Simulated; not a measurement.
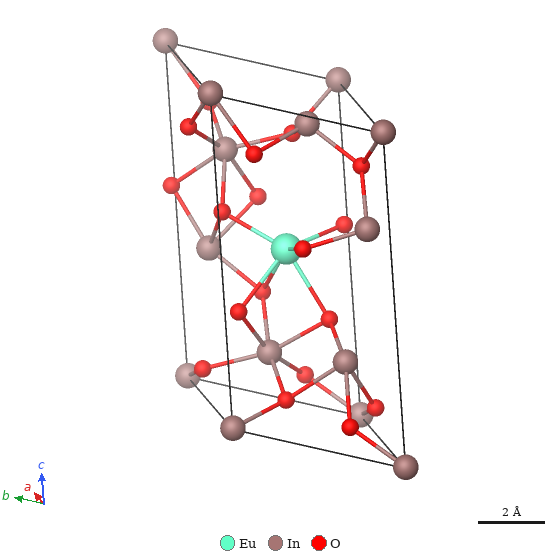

Shown here is a ball-and-stick view of the crystal, taken from a general direction. The supercell is outlined; an atom on or near a face, edge or corner is repeated at each equivalent position. The host is In2O3, in a cell of 20 sites, and the cell carries a charge of -1.

**Where does the cell differ from the host, and how?**

Europium on an indium site (a substitutional impurity). It is bonded to six O at about 2.3 to 2.5 Å. Not all metal-metal contacts are counted.

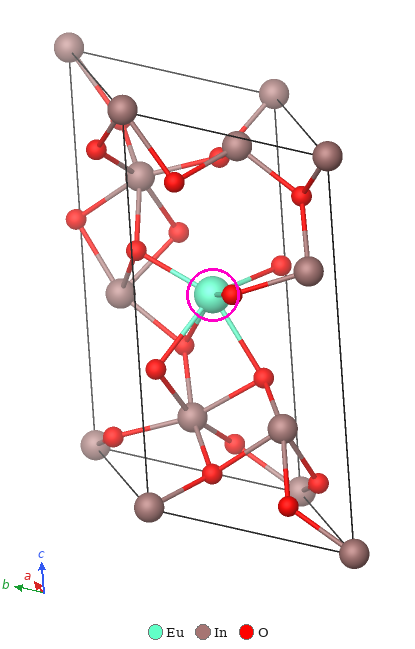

The same cell with a ring at the defect's site.

The atoms were relaxed in the host's cell with DFT PBEsol+U, scalar-relativistic, plane waves, PAW.

Timing: the PBEsol+U relaxation behind this (20 atoms in its input) took 57 s on 8 threads of Arm Neoverse V1, with a peak memory of 1.5 GiB. The machine was shared with other jobs. The program was a development build.
